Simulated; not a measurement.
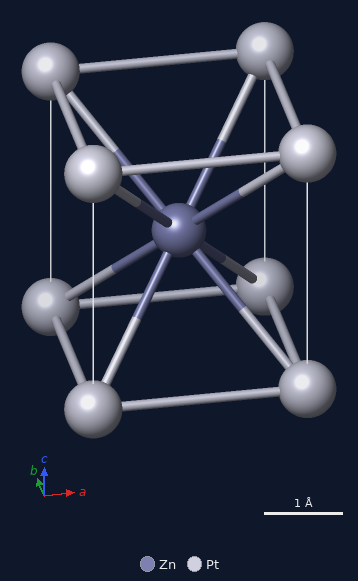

Phonons of solid ZnPt, space group P4/mmm (No. 123), at the zone centre. Style: ball-and-stick. Shown: the cell of the calculation, from a free direction.

The calculation used an electronic-structure code, DFT PBEsol, scalar-relativistic, plane waves, PAW. Set-up: plane-wave cutoff 420 eV; k-point mesh 14 × 14 × 12; occupations fermi dirac; smearing width 0.15 eV; no spin polarisation.

The frequencies depend somewhat on the k-mesh and the smearing.

> List the optical modes.

The calculation's cell holds 2 atoms, so there are 3 optical modes, in 2 levels. The optical modes span E_u + A₂u. No level is unstable.

```json
{"level": "1", "symmetry": "E_u", "frequency (cm⁻¹)": "159", "activity": "infrared-active"}
{"level": "2", "symmetry": "A₂u", "frequency (cm⁻¹)": "206", "activity": "infrared-active"}
```

In this calculation the crystal has no gap, so free carriers would screen its infrared response.

The modes drawn as arrows (one member of each degenerate set):

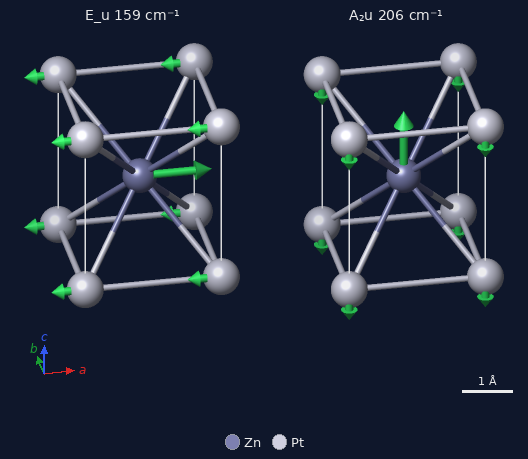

Run time: a run of the PBEsol phonon calculation behind this needed 71 s (wall time) on one thread of Arm Neoverse V2, with a peak memory of 0.97 GiB. The command was `dft run input.yaml --threads 1 --pin off --max-ram 3072MiB --backend cpu --events-out ev --progress --plain --runs-dir out`. The host was shared, so the time is rough. The program was a development build.
